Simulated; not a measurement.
Run report: TiAl, geometry relaxation (part 1 of 2)

System: TiAl (slab, 6 atoms in the cell).
Method: DFT PBE, scalar-relativistic, plane waves, PAW, PAW set soft_1, no spin polarisation.

The structure derives from an entry of the Crystallography Open Database. The input holds or restrains some coordinates. Figures and captions count atoms from 1; the log counts them from 0 in places.

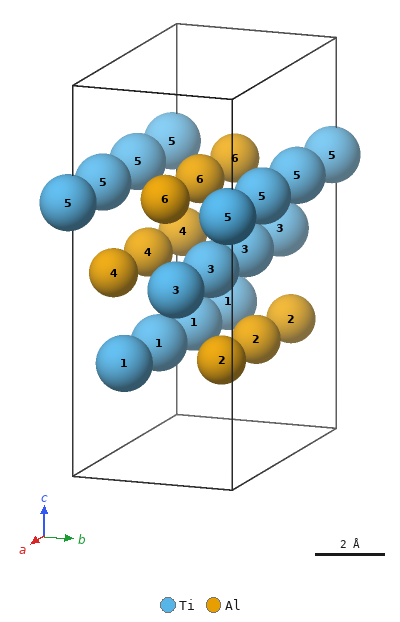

**Figure 1.** The starting structure (spheres-only view of the 3 × 1 repeat of the cell, with the vacuum cut short, seen slightly off an axis; atoms are numbered from 1 in the order of the input). An atom can appear more than once, as a periodic image.

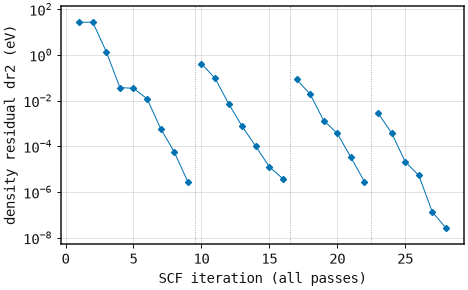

**Figure 2.** Convergence of the self-consistent field: density residual dr2 against the SCF iteration. The dotted lines part the SCF passes of the relaxation: geometry steps, rejected trials and re-solves on a re-selected basis. The passes take 9, 7, 6 and 6 iterations.

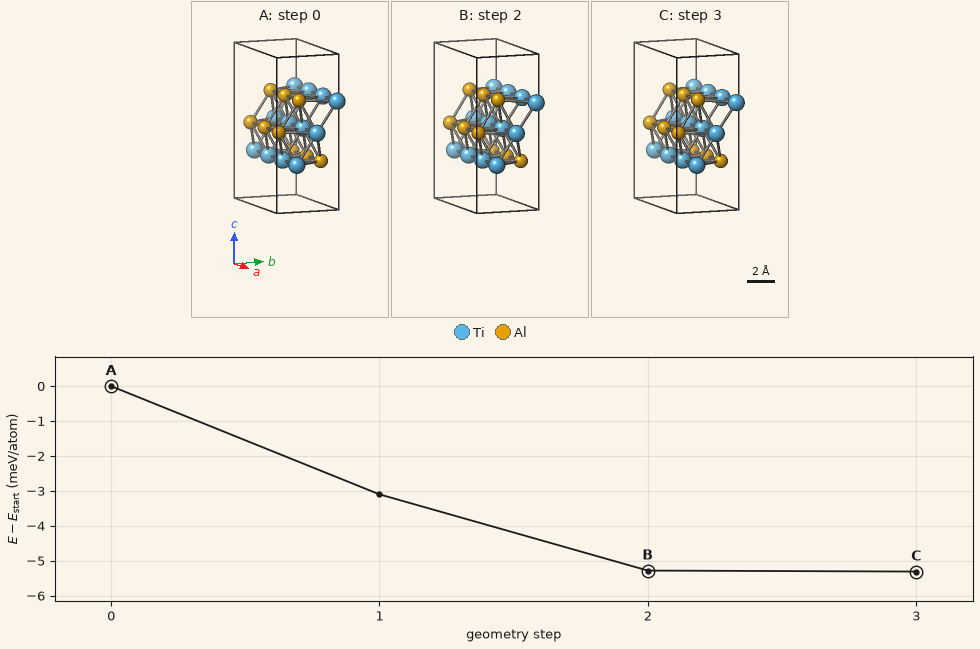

**Figure 3.** Frames of the restrained relaxation (ball-and-stick view of the 3 × 1 repeat of the cell, with the vacuum cut short, seen slightly off an axis) above the curves, on which the letters mark them (the first geometry is step 0 here and step 1 in the log).

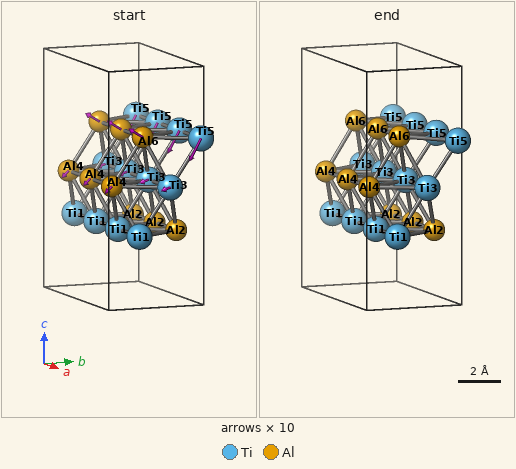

**Figure 4.** Before (left) and after (right) the restrained relaxation, at one scale (ball-and-stick view of the 3 × 1 repeat of the cell, with the vacuum cut short, seen slightly off an axis). The pink arrows give the displacements, magnified 10 times. Over 3 geometry steps the energy falls by 5.3 meV per atom. The largest force component left free by the constraints goes from 0.41 to 0.0019 eV/Å. The largest move is that of Ti5, 0.13 Å. By element the largest moves are Ti 0.13 Å, Al 0.09 Å. The lattice vectors keep their values. Among the contacts that change: Ti3–Ti5 2.822 → 2.738 Å, Ti3–Al6 2.852 → 2.910 Å, Al4–Ti5 2.852 → 2.799 Å, Al2–Al4 2.822 → 2.771 Å. (Atoms are counted from 1 in the order of the input.)

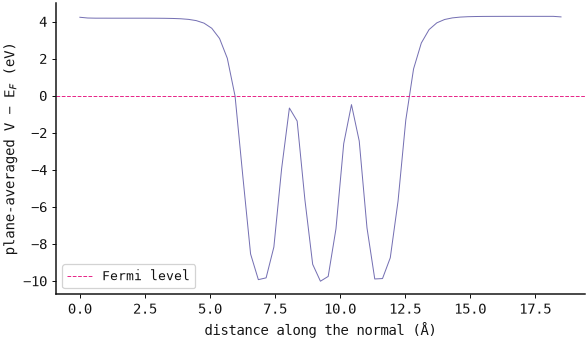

**Figure 5.** Plane average of the electrostatic potential energy of an electron across the cell, from the Fermi level. The vacuum level lies 4.28 eV above the Fermi level on the upper side and 4.18 eV on the lower.

These pictures come from the run below.

**Input**
```yaml
crystal:
  lattice:
    - [2.8218574242, 0.0, 0.0]
    - [0.0, 4.9580382206, 0.0]
    - [0.0, 0.0, 18.6404605127]
  atoms:
    - { symbol: Ti, position: [0.0, 0.32392942, 0.3755272031] }
    - { symbol: Al, position: [0.5, 0.82392942, 0.3755272031] }
    - { symbol: Ti, position: [0.0, 0.6478588399, 0.5] }
    - { symbol: Al, position: [0.5, 0.1478588399, 0.5] }
    - { symbol: Ti, position: [0.0, 0.9717882599, 0.6244727969] }
    - { symbol: Al, position: [0.5, 0.4717882599, 0.6244727969] }
basis:
  ecutwfc: 420
kpoints:
  mp_grid: { grid: [10, 6, 1] }
hamiltonian:
  xc: pbe
  pseudopotentials: { kind: paw, paw: { folder: soft_1 } }
scf:
  occupations: { method: gaussian, width: 0.1 }
output:
  forces: true
  eigenvalues: true
relax:
  adjacent_minimum: "off"
  f_tol: 0.03
  max_steps: 50
  constraints: [{ sites: [0, 1] }]
efield:
  axis: 3
  dipole_correction: true
  ramp_width: 0.04
```

Run as:
```bash
dft run input.yaml --threads 1 --pin off --max-ram 3072MiB --backend cpu --events-out ev --progress --plain --runs-dir out
```

**The program's output**
```
Engine: dft, x86_64-unknown-linux-gnu
Pseudopotentials: kind: paw
Pseudopotential: Ti, paw, valence charge 12, recommended cutoff 420 eV (normal), [file]
Pseudopotential: Al, paw, valence charge 3, recommended cutoff 420 eV (normal), [file]
Functional definition: PBE
  parameter kappa = 0.804
  parameter beta = 0.06672455060314922
  exchange = pbe_x(kappa = kappa, mu = beta*pi^2/3)
  correlation = pbe_c(beta = beta)
Crystal: 6 atoms, lattice volume = 260.796 Å³
Basis set: ecut = 420 eV, 5143 PW (Γ), exchange–correlation on 40×72×250 points (8 copies of the dense FFT grid, shifted against one another)
Bands: 29, of which v1, the nominal top of the filled ones, is band 23 counted from 1 (22 counted from 0)
Symmetry: 2 space group operations
k-points: 24 of 60 (time reversal used)
Non-local potential: Ti, projectors of the file, l = 0: 3, l = 1: 2, l = 2: 3, l = 3: 1
Non-local potential: Al, projectors of the file, l = 0: 2, l = 1: 2, l = 2: 1
PAW form: soft (Blöchl's): semilocal exchange-correlation on the pseudo side does not see the compensation charge
PAW one-centre angular grid: Ti, 590 points (default); XC on 64 Gauss nodes
PAW one-centre angular grid: Al, 110 points (default); XC on 64 Gauss nodes
Initial density: superposition of atomic densities (neutral atoms: chi_scale 0, normalization atom)
Initial wavefunctions: pseudopotential atomic-orbital guess
Functional: x = pbe(κ = 0.804, μ = 0.2195149727645171), c = pbe(β = 0.06672455060314922)
SCF iter   1: F=—  HF=-9113.970142 eV  |F-HF|=—  |Δ(HF+E_count)|=         —  Δρ=4.02e-2  dr2=2.66e1  ethr=3.10e-3  p=0.000 e·Å  D=6.36e-14 V/Å  ΔV_dip=-0.00 eV  dr2_dipole=5.95e-10  V_vac-E_F(+/−)=7.54/7.54 eV  ⟨swp⟩=8.8  Hψ=3780  notcnv=0
efield: sawtooth ramp at fractional position 0.9800 (placed from the atoms, in the widest stretch of the axis that holds none; the zero of the levels goes with the place), width 0.0400; the density the first Hamiltonian is built on has a dipole p = 0.000 e·Å; the dipole correction subtracts the counter field D = 6.36e-14 V/Å, which shifts the + side's vacuum level by -0.00 eV against the − side's; the planar-averaged density in the ramp window peaks in size at 1.2e-6 e/Å³
preconditioner: auto → LDOS  [metal: Δε(μ)=0.023 eV  Ē_g=3.864 eV  σ=0.100 eV  W_gap=0.13  n_scr=30 (ndim 8)  ℏωp=10.5 eV  f_vac=0.491  D(μ)=4.23/eV (n_scr^D=24)  β→1.0]
SCF iter   2: F=—  HF=-9112.416528 eV  |F-HF|=—  |Δ(HF+E_count)|=    1.55e0  Δρ=4.29e-2  dr2=2.75e1  ethr=3.10e-3  p=0.001 e·Å  D=4.92e-4 V/Å  ΔV_dip=-0.01 eV  dr2_dipole=1.54e-4  V_vac-E_F(+/−)=3.10/3.11 eV  ⟨swp⟩=4.1  Hψ=2032  notcnv=0  defer=24
SCF iter   3: F=—  HF=-9111.040008 eV  |F-HF|=—  |Δ(HF+E_count)|=    1.38e0  Δρ=9.85e-3  dr2=1.38e0  ethr=3.10e-3  p=0.000 e·Å  D=4.92e-5 V/Å  ΔV_dip=-0.00 eV  dr2_dipole=1.13e-6  V_vac-E_F(+/−)=5.11/5.11 eV  ⟨swp⟩=4.0  Hψ=1836  notcnv=0  defer=15
SCF iter   4: F=—  HF=-9110.944311 eV  |F-HF|=—  |Δ(HF+E_count)|=   9.57e-2  Δρ=2.93e-3  dr2=3.74e-2  ethr=3.06e-3  p=-0.000 e·Å  D=-1.17e-4 V/Å  ΔV_dip=0.00 eV  dr2_dipole=3.25e-7  V_vac-E_F(+/−)=4.38/4.38 eV  ⟨swp⟩=2.0  Hψ=869  notcnv=0  defer=13
SCF iter   5: F=—  HF=-9110.945430 eV  |F-HF|=—  |Δ(HF+E_count)|=   1.12e-3  Δρ=1.94e-3  dr2=3.47e-2  ethr=8.31e-5  p=-0.000 e·Å  D=-8.82e-6 V/Å  ΔV_dip=0.00 eV  dr2_dipole=2.39e-6  V_vac-E_F(+/−)=4.14/4.14 eV  ⟨swp⟩=3.6  Hψ=1521  notcnv=0  defer=13
SCF iter   6: F=—  HF=-9110.945938 eV  |F-HF|=—  |Δ(HF+E_count)|=   5.08e-4  Δρ=9.89e-4  dr2=1.21e-2  ethr=7.72e-5  p=-0.000 e·Å  D=-5.68e-6 V/Å  ΔV_dip=0.00 eV  dr2_dipole=1.50e-7  V_vac-E_F(+/−)=4.15/4.15 eV  ⟨swp⟩=1.0  Hψ=699  notcnv=0  defer=13
SCF iter   7: F=—  HF=-9110.945651 eV  |F-HF|=—  |Δ(HF+E_count)|=   2.87e-4  Δρ=2.99e-4  dr2=6.01e-4  ethr=2.69e-5  p=0.000 e·Å  D=1.12e-5 V/Å  ΔV_dip=-0.00 eV  dr2_dipole=3.47e-7  V_vac-E_F(+/−)=4.17/4.17 eV  ⟨swp⟩=1.1  Hψ=700  notcnv=0  defer=13
SCF iter   8: F=—  HF=-9110.945751 eV  |F-HF|=—  |Δ(HF+E_count)|=   1.00e-4  Δρ=9.32e-5  dr2=5.70e-5  ethr=1.33e-6  p=0.000 e·Å  D=2.33e-6 V/Å  ΔV_dip=-0.00 eV  dr2_dipole=2.82e-10  V_vac-E_F(+/−)=4.17/4.17 eV  ⟨swp⟩=2.0  Hψ=923  notcnv=0  defer=13
SCF iter   9: F=-9110.945760 eV  HF=-9110.945759 eV  |F-HF|=1.05e-6  |Δ(HF+E_count)|=   8.09e-6  Δρ=3.28e-5  dr2=2.82e-6  ethr=5.00e-8  p=0.000 e·Å  D=1.55e-6 V/Å  ΔV_dip=-0.00 eV  dr2_dipole=1.63e-9  V_vac-E_F(+/−)=4.17/4.17 eV  ⟨swp⟩=12.1  Hψ=3564  notcnv=0
SCF 1 converged in 9 iterations: F = -9110.945760 eV  dr2 = 2.82e-6
  greatest PAW one-centre occupation: 0.999 electrons in one spin orbital (limit 2), on the Ti atom at site 0 (counted from 0), in its partial waves of l = 0
relax step   1: F+E_penalty+E_count = -9110.94576009 eV  Δ(F+E_penalty+E_count) = +0.000e0 eV  max|allowed force component| = 4.136e-1 eV/Å  Δτ_max = 0.0000 Å  (9 SCF iters, dr2 threshold 2.25e-5 eV, accepted)
Initial density: handed on by an earlier stage of this run
Initial wavefunctions: those handed on with the density
iter 1 solved again at ethr=1.39e-3 eV; its pass at ethr=3.10e-3 eV (dr2=6.25e-1 eV) is discarded
SCF iter   1: F=—  HF=-9110.996336 eV  |F-HF|=—  |Δ(HF+E_count)|=         —  Δρ=7.54e-3  dr2=4.11e-1  ethr=1.39e-3  p=0.000 e·Å  D=1.55e-6 V/Å  ΔV_dip=-0.00 eV  dr2_dipole=2.90e-2  V_vac-E_F(+/−)=4.25/4.25 eV  ⟨swp⟩=1.2  Hψ=2930  notcnv=0  defer=11
efield: sawtooth ramp at fractional position 0.9800 (handed on by an earlier solve), width 0.0400; the density the first Hamiltonian is built on has a dipole p = 0.000 e·Å; the dipole correction subtracts the counter field D = 1.55e-6 V/Å, which shifts the + side's vacuum level by -0.00 eV against the − side's; the planar-averaged density in the ramp window peaks in size at 2.9e-6 e/Å³
preconditioner: auto → LDOS  [metal: Δε(μ)=0.041 eV  Ē_g=3.521 eV  σ=0.100 eV  W_gap=0.22  n_scr=30 (ndim 8)  ℏωp=10.5 eV  f_vac=0.522  D(μ)=5.73/eV (n_scr^D=28)  β→1.0]
SCF iter   2: F=—  HF=-9110.971713 eV  |F-HF|=—  |Δ(HF+E_count)|=   2.46e-2  Δρ=4.00e-3  dr2=9.65e-2  ethr=9.13e-4  p=-0.003 e·Å  D=-2.36e-3 V/Å  ΔV_dip=0.04 eV  dr2_dipole=1.62e-3  V_vac-E_F(+/−)=4.21/4.16 eV  ⟨swp⟩=2.1  Hψ=1036  notcnv=0  defer=13
SCF iter   3: F=—  HF=-9110.964862 eV  |F-HF|=—  |Δ(HF+E_count)|=   6.85e-3  Δρ=1.28e-3  dr2=7.44e-3  ethr=2.14e-4  p=-0.006 e·Å  D=-4.15e-3 V/Å  ΔV_dip=0.08 eV  dr2_dipole=6.62e-6  V_vac-E_F(+/−)=4.28/4.21 eV  ⟨swp⟩=2.5  Hψ=1252  notcnv=0  defer=14
SCF iter   4: F=—  HF=-9110.964025 eV  |F-HF|=—  |Δ(HF+E_count)|=   8.37e-4  Δρ=4.36e-4  dr2=7.50e-4  ethr=1.65e-5  p=-0.008 e·Å  D=-5.50e-3 V/Å  ΔV_dip=0.10 eV  dr2_dipole=9.36e-5  V_vac-E_F(+/−)=4.30/4.20 eV  ⟨swp⟩=2.6  Hψ=1197  notcnv=0  defer=18
SCF iter   5: F=—  HF=-9110.964232 eV  |F-HF|=—  |Δ(HF+E_count)|=   2.07e-4  Δρ=1.99e-4  dr2=1.01e-4  ethr=1.67e-6  p=-0.009 e·Å  D=-6.35e-3 V/Å  ΔV_dip=0.12 eV  dr2_dipole=6.77e-8  V_vac-E_F(+/−)=4.31/4.20 eV  ⟨swp⟩=2.4  Hψ=1062  notcnv=0  defer=18
SCF iter   6: F=—  HF=-9110.964339 eV  |F-HF|=—  |Δ(HF+E_count)|=   1.06e-4  Δρ=5.77e-5  dr2=1.28e-5  ethr=2.24e-7  p=-0.010 e·Å  D=-7.16e-3 V/Å  ΔV_dip=0.13 eV  dr2_dipole=8.52e-9  V_vac-E_F(+/−)=4.33/4.20 eV  ⟨swp⟩=2.0  Hψ=922  notcnv=0  defer=18
SCF iter   7: F=-9110.964343 eV  HF=-9110.964344 eV  |F-HF|=1.19e-6  |Δ(HF+E_count)|=   5.42e-6  Δρ=2.88e-5  dr2=3.81e-6  ethr=2.38e-8  p=-0.011 e·Å  D=-7.32e-3 V/Å  ΔV_dip=0.14 eV  dr2_dipole=9.75e-8  V_vac-E_F(+/−)=4.33/4.20 eV  ⟨swp⟩=12.0  Hψ=3301  notcnv=0
SCF 2 converged in 7 iterations: F = -9110.964343 eV  dr2 = 3.81e-6
relax step   2: F+E_penalty+E_count = -9110.96434294 eV  Δ(F+E_penalty+E_count) = -1.858e-2 eV  max|allowed force component| = 3.707e-1 eV/Å  Δτ_max = 0.1940 Å  (7 SCF iters, dr2 threshold 1.07e-5 eV, accepted)
```
